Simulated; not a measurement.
## Single-point calculation, with input and output: Ge$_{24}$Si$_{3}$H$_{21}$N (part 2 of 3)

The same run, continued: Ge$_{24}$Si$_{3}$H$_{21}$N (slab, 49 atoms in the cell); DFT PBE+D3(BJ), scalar-relativistic, plane waves, PAW, no spin polarisation; cutoff 420 eV, 3×3×1 k-mesh, Gaussian smearing of 0.1 eV. The structure derives from an entry of the Crystallography Open Database. It belongs to a series of runs on one base structure; here: the whole at its places in the relaxed adsorbed structure.

## Output, continued
```
  k-point 0: bands = ["-25.2737", "-25.2655", "-25.2539", "-25.2489", "-25.2480", "-25.2388", "-25.2121", "-25.2064", "-25.1996", "-25.1818", "-25.1713", "-25.1511", "-25.1502", "-25.1379", "-25.1344", "-25.1300", "-25.1237", "-25.1219", "-25.1184", "-25.1173", "-25.1051", "-25.0993", "-25.0947", "-25.0919", "-25.0906", "-25.0886", "-25.0879", "-25.0862", "-25.0850", "-25.0817", "-25.0801", "-25.0765", "-25.0719", "-25.0643", "-25.0618", "-25.0482", "-25.0423", "-25.0418", "-25.0394", "-25.0392",
      "-25.0338", "-25.0293", "-25.0210", "-25.0186", "-25.0164", "-25.0145", "-25.0107", "-25.0094", "-25.0052", "-24.9963", "-24.9942", "-24.9916", "-24.9904", "-24.9859", "-24.9826", "-24.9698", "-24.9691", "-24.9676", "-24.9655", "-24.9559", "-24.9527", "-24.9503", "-24.9502", "-24.9392", "-24.9380", "-24.9370", "-24.9361", "-24.9358", "-24.9314", "-24.9298", "-24.9206", "-24.9202", "-24.9172", "-24.9162", "-24.9158", "-24.9132", "-24.9037", "-24.9014", "-24.9004", "-24.8914",
      "-24.8900", "-24.8879", "-24.8844", "-24.8789", "-24.8718", "-24.8714", "-24.8508", "-24.8500", "-24.8491", "-24.8379", "-24.8281", "-24.8136", "-24.8099", "-24.8075", "-24.8004", "-24.7986", "-24.7957", "-24.7918", "-24.7910", "-24.7879", "-24.7748", "-24.7727", "-24.7676", "-24.7642", "-24.7596", "-24.7567", "-24.7529", "-24.7519", "-24.7507", "-24.7480", "-24.7455", "-24.7403", "-24.7342", "-24.7289", "-24.7267", "-24.7239", "-24.7176", "-24.7135", "-24.7131", "-24.7108",
      "-17.1399", "-12.7501", "-11.9961", "-11.0694", "-11.0273", "-11.0217", "-11.0097", "-10.7244", "-10.7014", "-10.3608", "-10.3034", "-10.0966", "-10.0220", "-9.4165", "-9.1272", "-9.1195", "-9.0523", "-9.0483", "-8.9882", "-8.6557", "-8.5547", "-7.6840", "-7.4657", "-7.4330", "-7.3237", "-7.0741", "-6.9833", "-6.2628", "-6.1964", "-6.1548", "-6.0907", "-5.8254", "-5.1141", "-4.8847", "-4.7656", "-4.6470", "-4.5953", "-4.4818", "-4.3897", "-4.3421",
      "-4.2909", "-4.0979", "-3.8485", "-3.8346", "-3.8218", "-3.6845", "-3.5336", "-3.3338", "-3.2811", "-3.1727", "-3.1276", "-2.7586", "-2.7384", "-2.7156", "-2.6096", "-2.5059", "-2.4551", "-2.2567", "-2.2374", "-1.8150", "-1.7649", "-1.7527", "-1.6955", "-1.5957", "-1.4031", "-1.2613", "-1.0395", "-0.0082", "0.3199", "0.5733", "0.5899", "0.6125", "0.6935", "0.8007", "1.2500", "1.2855", "1.4011", "1.4440", "1.4898", "1.5831",
      "1.7288", "2.2611", "2.4389", "2.5552", "2.6934", "2.7498", "2.7795", "2.7999", "2.8329", "2.9215", "3.2432", "3.2954", "3.3581", "3.4139", "3.4664", "3.5506", "3.5589", "3.6095", "3.6726", "3.7573", "3.8348", "3.8716", "3.9264", "3.9337", "3.9847", "4.1363", "4.1500", "4.1683", "4.2173", "4.2801", "4.3438", "4.4069", "4.5421", "4.6629", "4.6776", "4.7897"]
  k-point 1: bands = ["-25.2757", "-25.2722", "-25.2509", "-25.2476", "-25.2474", "-25.2394", "-25.2105", "-25.2030", "-25.1956", "-25.1826", "-25.1665", "-25.1567", "-25.1516", "-25.1464", "-25.1297", "-25.1275", "-25.1239", "-25.1225", "-25.1204", "-25.1165", "-25.1040", "-25.1033", "-25.1000", "-25.0992", "-25.0946", "-25.0916", "-25.0893", "-25.0890", "-25.0844", "-25.0821", "-25.0813", "-25.0760", "-25.0707", "-25.0647", "-25.0522", "-25.0476", "-25.0451", "-25.0419", "-25.0402", "-25.0357",
      "-25.0268", "-25.0261", "-25.0194", "-25.0180", "-25.0117", "-25.0106", "-25.0097", "-25.0050", "-25.0035", "-24.9957", "-24.9913", "-24.9843", "-24.9806", "-24.9801", "-24.9768", "-24.9726", "-24.9667", "-24.9634", "-24.9587", "-24.9574", "-24.9558", "-24.9551", "-24.9519", "-24.9503", "-24.9387", "-24.9360", "-24.9355", "-24.9331", "-24.9306", "-24.9254", "-24.9234", "-24.9218", "-24.9210", "-24.9190", "-24.9161", "-24.9132", "-24.9118", "-24.9101", "-24.9032", "-24.9004",
      "-24.8954", "-24.8937", "-24.8883", "-24.8807", "-24.8653", "-24.8568", "-24.8556", "-24.8478", "-24.8415", "-24.8336", "-24.8320", "-24.8235", "-24.8099", "-24.8058", "-24.8014", "-24.7988", "-24.7984", "-24.7931", "-24.7921", "-24.7843", "-24.7818", "-24.7731", "-24.7707", "-24.7681", "-24.7662", "-24.7534", "-24.7529", "-24.7516", "-24.7508", "-24.7470", "-24.7449", "-24.7409", "-24.7329", "-24.7278", "-24.7258", "-24.7212", "-24.7149", "-24.7123", "-24.7088", "-24.7062",
      "-17.1397", "-12.5302", "-11.8960", "-11.7931", "-11.2424", "-10.8494", "-10.7986", "-10.5606", "-10.4779", "-10.2701", "-10.2142", "-10.1200", "-10.0942", "-10.0477", "-9.8252", "-9.7596", "-9.1820", "-8.5295", "-8.2323", "-8.0714", "-7.7805", "-7.7553", "-7.5249", "-7.4729", "-7.2028", "-7.0860", "-6.3582", "-6.2365", "-6.1817", "-6.1681", "-6.1611", "-5.8735", "-5.1695", "-5.0317", "-4.7452", "-4.6804", "-4.5784", "-4.5605", "-4.4750", "-4.3925",
      "-4.2978", "-4.0761", "-4.0284", "-3.7933", "-3.7302", "-3.6784", "-3.4812", "-3.4393", "-3.3211", "-3.2098", "-3.0215", "-3.0020", "-2.9641", "-2.9129", "-2.8876", "-2.7034", "-2.6630", "-2.5435", "-2.4887", "-2.4529", "-2.2074", "-2.1665", "-2.1257", "-2.0516", "-1.6086", "-1.3850", "-1.2615", "0.2942", "0.7332", "0.7967", "0.9676", "1.2835", "1.4865", "1.5384", "1.6182", "1.7187", "1.7321", "1.8432", "2.0755", "2.1189",
      "2.2867", "2.3373", "2.4142", "2.7430", "2.8368", "2.8534", "2.8601", "2.9395", "3.0353", "3.1398", "3.2357", "3.3038", "3.3697", "3.4163", "3.5540", "3.5911", "3.6288", "3.7067", "3.7439", "3.8199", "3.8427", "3.9136", "3.9326", "3.9903", "4.0762", "4.1430", "4.1784", "4.2278", "4.2795", "4.3795", "4.4222", "4.4546", "4.5263", "4.6007", "4.7025", "4.8055"]
  k-point 2: bands = ["-25.2736", "-25.2655", "-25.2537", "-25.2494", "-25.2491", "-25.2399", "-25.2136", "-25.2062", "-25.2002", "-25.1826", "-25.1739", "-25.1600", "-25.1384", "-25.1351", "-25.1341", "-25.1305", "-25.1270", "-25.1246", "-25.1219", "-25.1202", "-25.1064", "-25.1030", "-25.0985", "-25.0968", "-25.0885", "-25.0833", "-25.0828", "-25.0813", "-25.0783", "-25.0774", "-25.0770", "-25.0738", "-25.0672", "-25.0638", "-25.0572", "-25.0490", "-25.0451", "-25.0449", "-25.0389", "-25.0368",
      "-25.0286", "-25.0282", "-25.0201", "-25.0176", "-25.0160", "-25.0149", "-25.0105", "-25.0058", "-25.0044", "-24.9961", "-24.9958", "-24.9893", "-24.9873", "-24.9847", "-24.9800", "-24.9763", "-24.9678", "-24.9647", "-24.9607", "-24.9602", "-24.9522", "-24.9507", "-24.9506", "-24.9468", "-24.9412", "-24.9382", "-24.9379", "-24.9353", "-24.9349", "-24.9338", "-24.9302", "-24.9285", "-24.9261", "-24.9186", "-24.9178", "-24.9128", "-24.9068", "-24.9039", "-24.9020", "-24.8878",
      "-24.8856", "-24.8824", "-24.8793", "-24.8773", "-24.8729", "-24.8677", "-24.8509", "-24.8506", "-24.8492", "-24.8391", "-24.8256", "-24.8133", "-24.8097", "-24.8067", "-24.8029", "-24.7986", "-24.7949", "-24.7921", "-24.7891", "-24.7874", "-24.7744", "-24.7715", "-24.7664", "-24.7642", "-24.7592", "-24.7569", "-24.7539", "-24.7506", "-24.7500", "-24.7481", "-24.7449", "-24.7403", "-24.7331", "-24.7301", "-24.7266", "-24.7245", "-24.7169", "-24.7140", "-24.7133", "-24.7110",
      "-17.1398", "-12.5776", "-11.9719", "-11.6885", "-11.1515", "-10.8169", "-10.7860", "-10.6394", "-10.3588", "-10.3011", "-10.1350", "-10.1099", "-10.0948", "-10.0670", "-10.0157", "-9.6990", "-8.8090", "-8.6852", "-8.5147", "-8.0968", "-8.0056", "-7.9777", "-7.5218", "-7.4818", "-7.4162", "-7.0500", "-6.4470", "-6.1861", "-6.1551", "-5.8423", "-5.5220", "-5.3181", "-5.1593", "-5.0988", "-4.8883", "-4.7537", "-4.6865", "-4.6414", "-4.5143", "-4.4126",
      "-4.3254", "-4.2755", "-4.2229", "-3.8998", "-3.6594", "-3.6368", "-3.6306", "-3.5750", "-3.3633", "-3.2571", "-3.0277", "-3.0166", "-2.9896", "-2.9347", "-2.7264", "-2.6679", "-2.6284", "-2.5674", "-2.5213", "-2.3536", "-2.2183", "-2.0819", "-1.8297", "-1.6383", "-1.6179", "-1.2040", "-0.9437", "0.1767", "0.6248", "0.8437", "0.9292", "1.0043", "1.0401", "1.1129", "1.3493", "1.4854", "1.5411", "1.8741", "1.9728", "2.1233",
      "2.1506", "2.2149", "2.3693", "2.4198", "2.7314", "2.8342", "2.8966", "2.9679", "3.0086", "3.1043", "3.1808", "3.2720", "3.3803", "3.4477", "3.5272", "3.5930", "3.6417", "3.7171", "3.7661", "3.8028", "3.9046", "3.9917", "4.0451", "4.0577", "4.1312", "4.1805", "4.2262", "4.2889", "4.3376", "4.3969", "4.5484", "4.5592", "4.6201", "4.6831", "4.7725", "4.8597"]
  k-point 4: bands = ["-25.2756", "-25.2721", "-25.2512", "-25.2487", "-25.2477", "-25.2405", "-25.2118", "-25.2040", "-25.1955", "-25.1829", "-25.1700", "-25.1633", "-25.1422", "-25.1395", "-25.1306", "-25.1299", "-25.1270", "-25.1250", "-25.1237", "-25.1218", "-25.1071", "-25.1054", "-25.1041", "-25.0994", "-25.0942", "-25.0923", "-25.0865", "-25.0838", "-25.0801", "-25.0761", "-25.0740", "-25.0673", "-25.0652", "-25.0632", "-25.0509", "-25.0479", "-25.0461", "-25.0420", "-25.0367", "-25.0329",
      "-25.0274", "-25.0245", "-25.0229", "-25.0182", "-25.0129", "-25.0108", "-25.0088", "-25.0031", "-25.0000", "-24.9910", "-24.9889", "-24.9878", "-24.9839", "-24.9779", "-24.9763", "-24.9732", "-24.9663", "-24.9626", "-24.9588", "-24.9585", "-24.9556", "-24.9517", "-24.9505", "-24.9493", "-24.9460", "-24.9402", "-24.9382", "-24.9341", "-24.9333", "-24.9325", "-24.9313", "-24.9278", "-24.9255", "-24.9225", "-24.9196", "-24.9156", "-24.9141", "-24.9104", "-24.9043", "-24.9032",
      "-24.8897", "-24.8862", "-24.8834", "-24.8827", "-24.8630", "-24.8557", "-24.8554", "-24.8468", "-24.8425", "-24.8348", "-24.8301", "-24.8222", "-24.8103", "-24.8051", "-24.8016", "-24.8012", "-24.7976", "-24.7938", "-24.7891", "-24.7844", "-24.7791", "-24.7726", "-24.7717", "-24.7674", "-24.7652", "-24.7529", "-24.7524", "-24.7518", "-24.7502", "-24.7473", "-24.7445", "-24.7409", "-24.7318", "-24.7290", "-24.7250", "-24.7221", "-24.7148", "-24.7125", "-24.7087", "-24.7064",
      "-17.1396", "-12.3551", "-11.7593", "-11.7109", "-11.4788", "-11.1622", "-10.9500", "-10.8875", "-10.4620", "-10.4187", "-10.1362", "-10.0956", "-10.0759", "-10.0105", "-9.6967", "-9.4166", "-8.9229", "-8.7348", "-8.5057", "-8.2317", "-7.9145", "-7.5780", "-7.5041", "-7.1229", "-6.9896", "-6.4692", "-6.4042", "-6.1979", "-6.1440", "-5.8753", "-5.5064", "-5.4034", "-5.3360", "-5.0605", "-4.8241", "-4.7058", "-4.6648", "-4.6220", "-4.5310", "-4.4543",
      "-4.3585", "-4.3066", "-4.1872", "-4.1028", "-3.9403", "-3.7967", "-3.7198", "-3.5932", "-3.5211", "-3.4808", "-3.3368", "-3.1635", "-3.0444", "-2.9801", "-2.8713", "-2.8509", "-2.6670", "-2.6379", "-2.5918", "-2.4877", "-2.3968", "-2.2902", "-2.1623", "-2.1051", "-2.0713", "-1.8187", "-1.5186", "0.8909", "0.9944", "1.1993", "1.5109", "1.5942", "1.8091", "1.8605", "2.0003", "2.0572", "2.1478", "2.2066", "2.2814", "2.3706",
      "2.3884", "2.4989", "2.6290", "2.6731", "2.7203", "2.7780", "3.0265", "3.0892", "3.1330", "3.2117", "3.3122", "3.3733", "3.3820", "3.4621", "3.5143", "3.5592", "3.6395", "3.7733", "3.8273", "3.8682", "3.9053", "4.0140", "4.0496", "4.1007", "4.1533", "4.2563", "4.2914", "4.3959", "4.4405", "4.4645", "4.4843", "4.5813", "4.6500", "4.7583", "4.7868", "4.8596"]
```

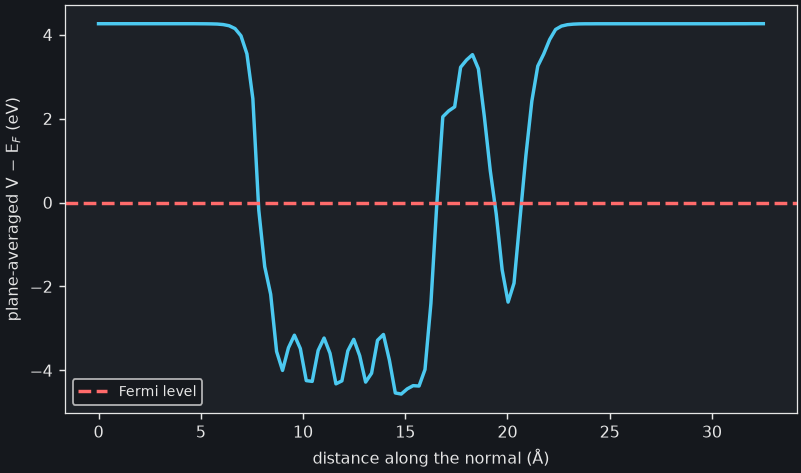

Figure 1. Plane average of the electrostatic potential energy of an electron across the cell, from the Fermi level. The vacuum level lies 4.26 eV above the Fermi level.

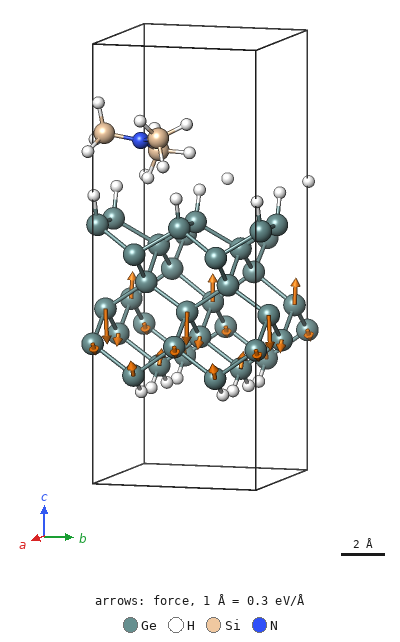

Figure 2. Forces on the atoms as orange arrows (ball-and-stick view of the cell of the calculation, with the vacuum cut short, seen slightly off an axis); the smallest are left out. The largest act on Ge10 (0.51 eV/Å); Ge9 (0.48 eV/Å); Ge11 (0.41 eV/Å); Ge12 (0.39 eV/Å), among others. Atoms are counted from 1 in the order of the input and aren't labelled in the picture. The geometry is not a stationary point of this energy.

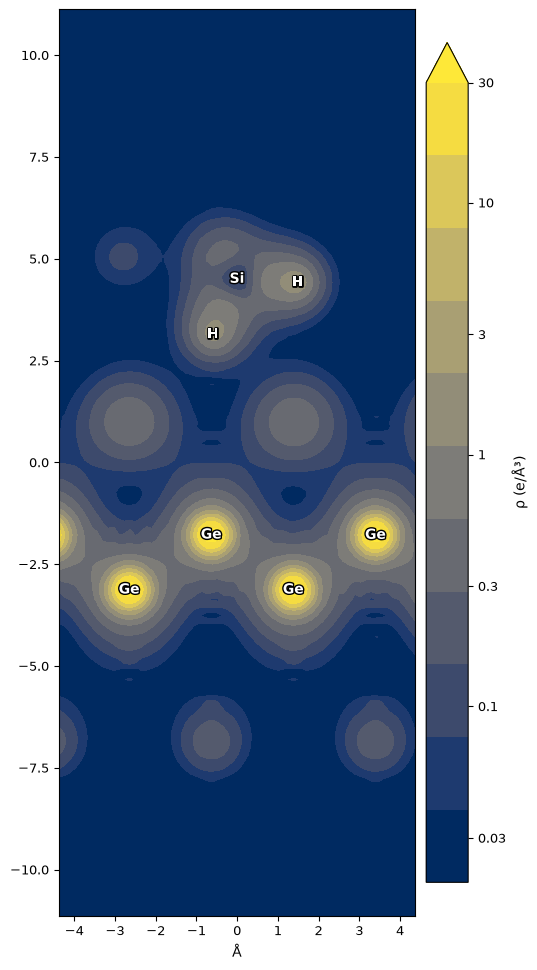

Figure 3. Valence charge density (pseudo) on the (100) plane of the calculation cell, a cut from vacuum to vacuum. Si–H (1.49 Å): the density is about 0.75 e/Å³ at the midpoint. Ge–Ge (2.42 Å): the density is about 0.53 e/Å³ at the midpoint. The density dies away to nearly zero in the vacuum. In a PAW calculation such maps are meaningful between the atoms, not at the nuclei.

Run time: the PBE+D3(BJ) single point behind this (49 atoms in its input) took 1.9 min on 8 threads of Arm Neoverse N1, with a peak memory of 9.4 GiB. The command was `dft run input.yaml --threads 8 --pin off --max-ram 20480MiB --backend cpu --events-out ev --progress --plain --runs-dir out`. The host was shared, and the program was a development build.
